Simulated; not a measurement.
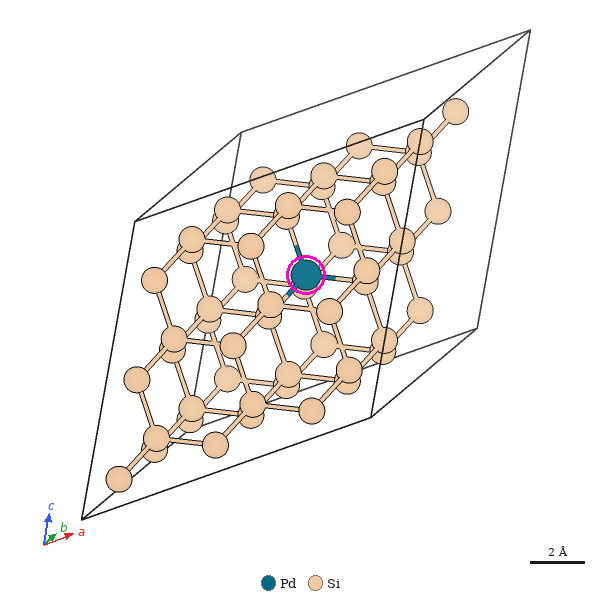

View slightly off an axis, drawn as a ball-and-stick model. The supercell is drawn as a box. The host is Si, in a cell of 54 sites, and the cell carries a charge of +1. A ring marks the defect's site.

**Which defect is modelled here, and what are its neighbours?**

Palladium on a silicon site (a substitutional impurity). It is bonded to four Si in a tetrahedral arrangement at about 2.4 Å.

Setup: unnamed code, DFT PBE, scalar-relativistic, plane waves, PAW; a plane-wave cutoff of 420 eV, a 2×2×2 sampling of the Brillouin zone, Gaussian smearing of 0.01 eV, collinear spins.

**Does the defect leave unpaired spin?**

No net moment in this solution; with an odd number of electrons that comes from partly filled bands.

The atoms were relaxed in the host's cell with the program, DFT PBE, scalar-relativistic, plane waves, PAW.

Run time: the PBE relaxation behind this (54 atoms in its input) took 1.8 min of wall time on 8 threads of Intel Xeon Platinum 8375C (Ice Lake), with a peak memory of 8.4 GiB. The machine was shared with other jobs. The program was a development build.
